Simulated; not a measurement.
**Ga2AsP: density, localisation and related maps**

Input

```
crystal:
  lattice:
    - [1.8668539661, 1.0778286399, 6.7381281161]
    - [-1.8668539661, 1.0778286399, 6.7381281161]
    - [0.0, -2.1556572798, 6.7381281161]
  atoms:
    - { symbol: Ga, position: [0.9975557, 0.9975557, 0.9975557] }
    - { symbol: Ga, position: [0.50249104, 0.50249104, 0.50249104] }
    - { symbol: P, position: [0.62501978, 0.62501978, 0.62501978] }
    - { symbol: As, position: [0.12493347, 0.12493347, 0.12493347] }
basis:
  ecutwfc: 420
kpoints:
  mp_grid: { grid: [12, 12, 12] }
hamiltonian:
  xc: pbesol
scf:
  occupations: { method: gaussian, width: 0.05 }
output:
  forces: true
  stress: true
  eigenvalues: true
  write_density: true
  write_potential: true
  elf: true
  volumetric_format: npy
```

Run with:

```sh
dft run input.yaml --threads 1 --pin off --max-ram 2560MiB --backend cpu --events-out ev --progress --plain --runs-dir out
```

Below, planes, directions and counts refer to the conventional cell (a = 3.73 Å, b = 3.73 Å, c = 20.21 Å, α = 90.00°, β = 90.00°, γ = 120.00°).

Space group R3m; a structure from a database of computed crystals, not necessarily the ambient phase; changed on purpose from its base cell (strain -0.050 along x and y, +0.050 along z, atoms carried along); not relaxed (largest force 0.9 eV/Å); computed pressure about 5 GPa in this cell.

All numbers below come from an electronic-structure code, DFT PBEsol, scalar-relativistic, plane waves, PAW.

The density is the valence pseudo-density of a PAW calculation; it isn't the true density close to the nuclei.

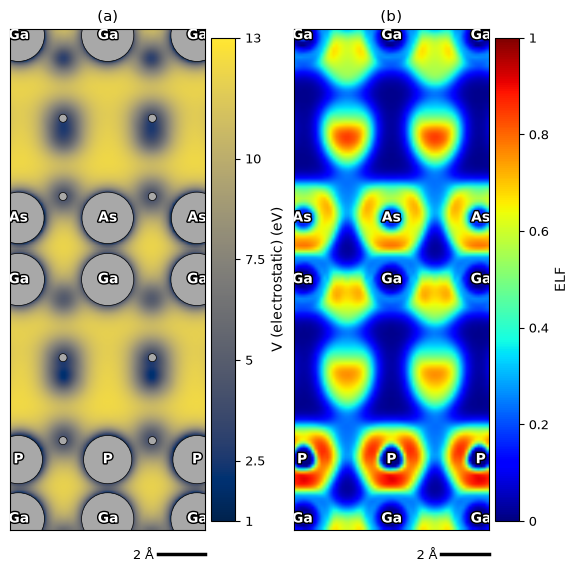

Figure 1. (a) electrostatic potential (local pseudopotential plus Hartree) felt by an electron; (b) ELF on the (100) plane of the conventional cell. Grey discs cover the atomic cores in the potential map.

Q: What does the map show?

A: The section cuts through Ga, P and As sites. Ga–P (2.48 Å): the ELF peaks at about 0.90 in the valence shell of P, 0.8 Å from its nucleus, and is about 0.75 at the midpoint. Ga–As (2.57 Å): the ELF peaks at about 0.80 between the atoms (localised, covalent bonding). Outside the cores the potential energy rises away from the atoms and is highest about 2.3 Å from the nearest atoms; its zero is arbitrary.

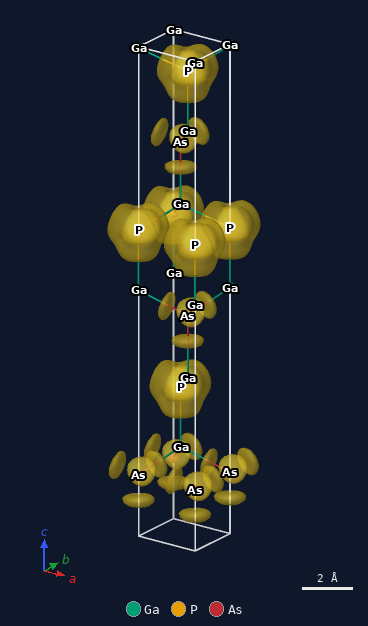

Figure 2. Isosurface of the electron localisation function at 0.7 (yellow), seen slightly off an axis. Core shells and regions of very low density are left out. Sticks mark near contacts.

Q: Where are the electrons localised?

A: The surface consists of twelve regions between bonded As–Ga atoms (shared pairs) and three regions on P in which the atom's valence shell and bonds are merged, counted in one cell of 12 atoms. Any copies at cell faces, edges or corners count once. Along the contacts the grid gives the following. Ga–P (2.30 Å): the ELF peaks at about 0.90 in the valence shell of P, 0.8 Å from its nucleus, and is about 0.75 at the midpoint. Ga–As (2.33 Å): the ELF peaks at about 0.75 between the atoms: a covalent bond.

Q: Metal or insulator at this level of theory?

A: It is gapped, with a Kohn–Sham gap of 0.63 eV at the computed k-points, an upper bound to the gap of this method.

Run time: the PBEsol single point behind this (4 atoms in its input) took 1.7 min (wall time) on one thread of Intel Xeon at 2.5 GHz (Skylake/Cascade Lake), with a peak memory of 0.6 GiB. The host was shared with other jobs. The program was a development build.
